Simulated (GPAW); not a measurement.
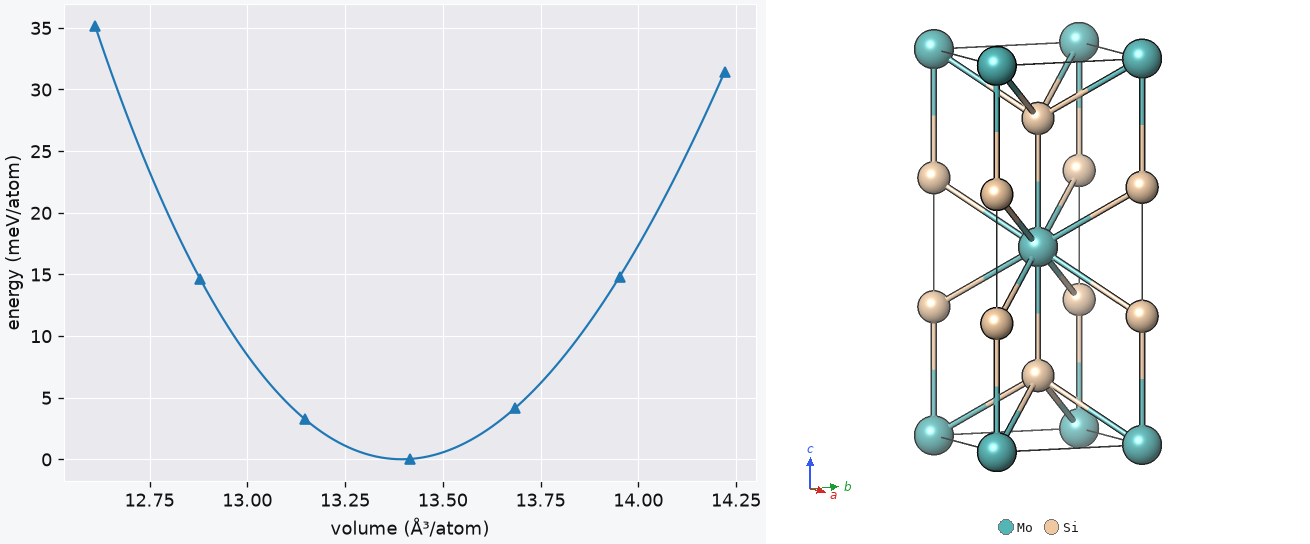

The figure shows the energy against volume for Si₂Mo, space group I4/mmm (No. 139). The conventional cell is drawn beside the plot.

Structure:
```
Mo Si
1.0
    -1.60000    1.60000    3.93050
     1.60000   -1.60000    3.93050
     1.60000    1.60000   -3.93050
Mo Si
1 2
Direct
  0.00000 0.00000 0.00000
  0.66700 0.66700 0.00000
  0.33300 0.33300 0.00000
```

Computed with GPAW 26.7.0: PAW DFT in plane waves, on a grid or in atomic orbitals, no spin polarisation; energies at scaled volumes of the given cell, shape and fractions fixed, counted from the fit's minimum, third-order Birch-Murnaghan fit. Level: r2SCAN.

k mesh 8×8×8; occupations Fermi–Dirac; smearing width 0.05 eV; potentials GPAW PAW data sets (gpaw data 1.2.1); wave cutoff 600 eV; program settings basis pw.

From this curve and the settings, what does the calculation give for the pressure at the same points?

The pressure falls from 15.12 GPa at volume 12.61 Å³/atom to −11.58 GPa at 14.22 Å³/atom, and changes sign near 13.39 Å³/atom.

```json
{"volume (Å³/atom)": "12.61", "pressure (GPa)": "15.12"}
{"volume (Å³/atom)": "12.88", "pressure (GPa)": "9.39"}
{"volume (Å³/atom)": "13.15", "pressure (GPa)": "4.25"}
{"volume (Å³/atom)": "13.42", "pressure (GPa)": "-0.37"}
{"volume (Å³/atom)": "13.68", "pressure (GPa)": "-4.52"}
{"volume (Å³/atom)": "13.95", "pressure (GPa)": "-8.24"}
{"volume (Å³/atom)": "14.22", "pressure (GPa)": "-11.58"}
```

Limits of the calculation: the atomic fractions, and in a volume scan the shape, are frozen while scaling, which makes layered, chain and framework solids too stiff.

Time and hardware: the r2SCAN equation of state behind this (3 atoms in its input) took 7.3 min of wall time on 4 MPI ranks of Arm Neoverse V1. The host was shared with other jobs, which can slow a run.
